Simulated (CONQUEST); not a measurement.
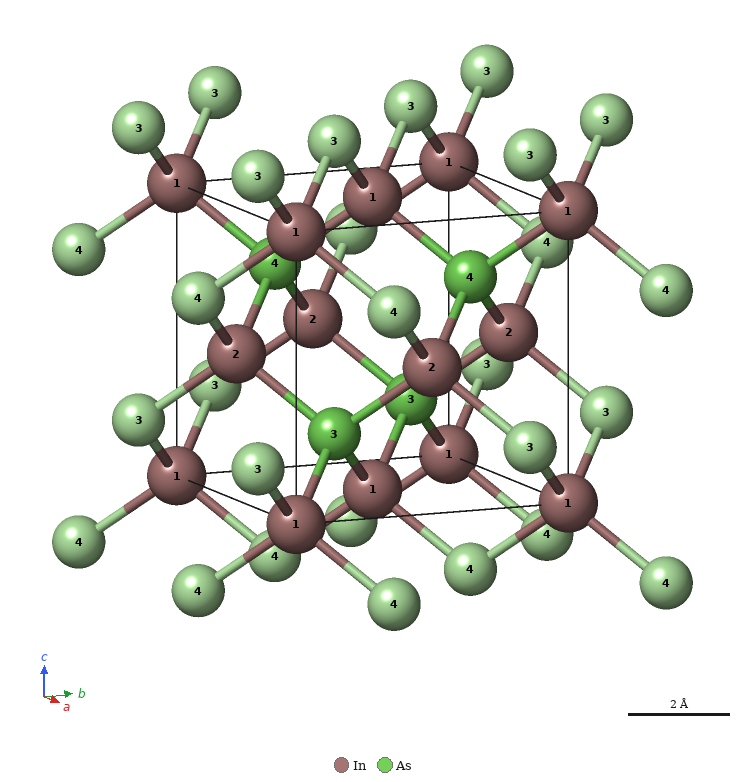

Figure 1. The input geometry (ball-and-stick view of the cell 2 times as large as that of the calculation, set on its symmetry axes, seen slightly off an axis; neighbours outside the cell are drawn fainter; atoms are numbered from 1 in the order of the input). Near neighbours in the crystal (not all of them lie inside the picture): In has 4 As at 2.56 Å; As has 4 In at 2.56 Å.

InAs: single-point calculation at one volume of an equation of state

System: InAs (4 atoms in the cell).
Method: Kohn-Sham DFT of a periodic cell, PBE, PseudoDojo NC PBE, no spin polarisation (CONQUEST 1.3).

The structure derives from an entry of the Crystallography Open Database. It belongs to a series of runs on one base structure; here: volume scaled by 0.94.

### Input
```
IO.Title InAs
IO.Coordinates coords.dat
IO.FractionalAtomicCoords T
IO.Iprint 2
IO.Iprint_init 1
General.NumberOfSpecies 2
General.PseudopotentialType hamann
AtomMove.TypeOfRun static
AtomMove.FullStress T
Grid.PointsAlongX 40
Grid.PointsAlongY 40
Grid.PointsAlongZ 60
DM.SolutionMethod diagon
Diag.MPMesh T
Diag.GammaCentred T
Diag.MPMeshX 6
Diag.MPMeshY 6
Diag.MPMeshZ 5
Diag.kT 0.00183747
minE.SCTolerance 1e-6
SC.MaxIters 100
IO.AtomChargeOutput T
%block ChemicalSpeciesLabel
1 114.820 In
2 74.920 As
%endblock
```

Run as:
```bash
Conquest
```

### What the program printed
```
Simulation cell dimensions:     7.9009 a0 x     7.9009 a0 x    11.1735 a0

      Atomic coordinates (a0)
         Atom         X         Y         Z  Species
            1    0.0000    0.0000    0.0000        1
            2    3.9504    3.9504    5.5868        1
            3    0.0000    3.9504    2.7934        2
            4    3.9504    0.0000    8.3802        2

         Monkhorst-Pack mesh:   6 x   6 x   5 gamma-centred
        This calculation includes non-local pseudopotentials,
         with a maximum core radius of      8.41238623

    Job title: InAs
    Job to be run: static calculation

    Ground state search:
      Support functions represented with PAO basis
      1:1 PAO to SF mapping
      Non-spin-polarised electrons
      Solving for the K matrix using diagonalisation
      Using Fermi-Dirac smearing

    Integration grid size:     40 x   40 x   60

    Integration grid spacing:  0.198 a0 x 0.198 a0 x 0.186 a0

    Number of species:  2
    --------------------------------------------------------
    |   #  mass (au)  Charge (e)  SF Rad (a0)  NSF  Label  |
    --------------------------------------------------------
    |   1    114.820      13.000        8.691   13  In     |
    |   2     74.920      15.000        7.308   13  As     |
    --------------------------------------------------------
          SCF tolerance:                 0.00000100
          SCF iterations:               100

    The functional used will be GGA PBE96

           radial cut-off to be used is taken to be max PAO cut-off radius for this species:    8.412386

           greatest ang. mom. for making density from PAOs:  2

           radial cut-off to be used is taken to be max PAO cut-off radius for this species:    6.962356

           greatest ang. mom. for making density from PAOs:  2
    Minimum blocs/proc is     1500. Maximum blocs/proc is     1500
    set_atom_dens: In set_atomic_density, electrons :      56.000000000000
 matrix_size & matrix_size_padH =           52          52

    Screened ion int: energy:    -263.708833993239 Ha

    new_SC_potl: Starting.  Tolerance:  0.10000E-05

    PulayMixSC: Starting Pulay mixing, A_up =  0.500 A_dn =  0.500
    PulayMixSC: Spin non-polarised calculation.
          Harris-Foulkes Energy            :      -345.004614454903390 Ha
          GroundState Energy (E-(1/2)TS)   :      -345.004616009065955 Ha
          Free Energy (E-TS)               :      -345.004617563228521 Ha
          DFT Total Energy                 :      -344.969572957845571 Ha
          Total number of electrons        :        56.000000000001826
    PulayMixSC: Pulay iteration     1 residual:              0.13199E-02
          Harris-Foulkes Energy            :      -344.987193930741000 Ha
          GroundState Energy (E-(1/2)TS)   :      -344.987211351791473 Ha
          Free Energy (E-TS)               :      -344.987228772841888 Ha
          DFT Total Energy                 :      -344.986998271788707 Ha
          Total number of electrons        :        56.000028728740268
    PulayMixSC: Pulay iteration     2 residual:              0.40507E-03
          Harris-Foulkes Energy            :      -344.987073601164468 Ha
          GroundState Energy (E-(1/2)TS)   :      -344.987089930885531 Ha
          Free Energy (E-TS)               :      -344.987106260606538 Ha
          DFT Total Energy                 :      -344.987071077559449 Ha
          Total number of electrons        :        56.000043315547970
    PulayMixSC: Pulay iteration     3 residual:              0.18751E-03
          Harris-Foulkes Energy            :      -344.987084525178886 Ha
          GroundState Energy (E-(1/2)TS)   :      -344.987100431977979 Ha
          Free Energy (E-TS)               :      -344.987116338777071 Ha
          DFT Total Energy                 :      -344.987082991495981 Ha
          Total number of electrons        :        56.000055794734635
    PulayMixSC: Pulay iteration     4 residual:              0.11943E-04
          Harris-Foulkes Energy            :      -344.987083608799594 Ha
          GroundState Energy (E-(1/2)TS)   :      -344.987099405965864 Ha
          Free Energy (E-TS)               :      -344.987115203132134 Ha
          DFT Total Energy                 :      -344.987083612279662 Ha
          Total number of electrons        :        56.000054410931035
    PulayMixSC: Pulay iteration     5 residual:              0.10121E-05
          Harris-Foulkes Energy            :      -344.987083867231831 Ha
          GroundState Energy (E-(1/2)TS)   :      -344.987099642394412 Ha
          Free Energy (E-TS)               :      -344.987115417556993 Ha
          DFT Total Energy                 :      -344.987083865859063 Ha
          Total number of electrons        :        56.000054192005344
    PulayMixSC: Pulay iteration     6 residual:              0.30349E-06
    PulayMixSC: Reached SCF tolerance of  0.30349E-06 after      6 iterations
      | Number of electrons      =        56.000054
      |* band energy as 2Tr[K.H] =       -48.922041604255320 Ha
      |  screened ion-ion energy =      -263.708833993238898 Ha
      |  Ha correction           =        -0.047247988316909 Ha
      |  XC correction           =       -32.308969992824309 Ha
      | GS Energy as E-(1/2)TS   =      -344.987099642394412 Ha
      | Free Energy as E-TS      =      -344.987115417556993 Ha
      |* Harris-Foulkes energy   =      -344.987083867231831 Ha
      |* DFT total energy        =      -344.987083865859063 Ha
      |  estimated accuracy      =        -0.000000001372769 Ha

    force: Forces on atoms (Ha/a0)
    force:  Atom   X              Y              Z
    force:     1  -0.0000000000  -0.0000000000  -0.0000000000
    force:     2  -0.0000000000  -0.0000000000  -0.0000000000
    force:     3  -0.0000000000  -0.0000000000  -0.0000000000
    force:     4  -0.0000000000   0.0000000000   0.0000000000

    force: Maximum force :        0.00000000(Ha/a0) on atom         4 in z direction
    force: Force Residual:        0.00000000 Ha/a0
    force: Total stress:        -10.15632777     0.00000000     0.00000000 GPa
                             0.00000000   -10.15632777     0.00000000
                             0.00000000     0.00000000    -9.91543458
    force: Average pressure:     10.07603004 GPa

    force: Finished force
    get_E_and_F: Change in energy during last step of electronic optimisation: -0.25843E-06

    BIBLIOGRAPHY: Please consider citing the following references in the conquest.bib file

    CONQUEST:         Bowler2002pt, Miyazaki2004, Nakata2020
    Basis:            Bowler2019
    DM:               Bowler:2006xr
    Pseudopotentials: Hamann2013, Bowler2019
    XC functional:    Perdew1996
```

### File coords.dat
```
    7.9008845926     0.0000000000     0.0000000000
    0.0000000000     7.9008845926     0.0000000000
    0.0000000000     0.0000000000    11.1735381463
4
  0.0000000000   0.0000000000   0.0000000000 1 T T T
  0.5000000000   0.5000000000   0.5000000000 1 T T T
  0.0000000000   0.5000000000   0.2500000000 2 T T T
  0.5000000000   0.0000000000   0.7500000000 2 T T T
```

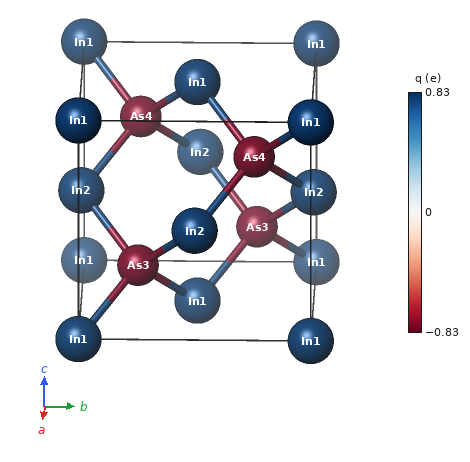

Figure 2. Mulliken charges, as the colour of each atom (ball-and-stick view of the cell 2 times as large as that of the calculation, set on its symmetry axes, seen at an oblique angle; atoms are numbered from 1 in the order of the input). By element: In +0.79 and As −0.79 e.

### Results in brief

- outcome: converged
- space group (tolerance 0.01 Å): F-43m (216)
- electrons treated: 56
- free energy: −9387.5776 eV
- Fermi energy: −4.542 eV
- gap on the k-point mesh: 0.18 eV
- pressure: 10.08 GPa
- largest force (length of the vector): under 0.001 eV/Å
- hardware: 1 thread of Intel Xeon (Sapphire Rapids), 16 GiB of memory available, shared host
- wall time: 34 s
- peak memory: 0.62 GiB

Points of doubt noted for this run: small atomic basis. The cell is under a pressure of 10.1 GPa at this level, so it is not at its volume of zero pressure.
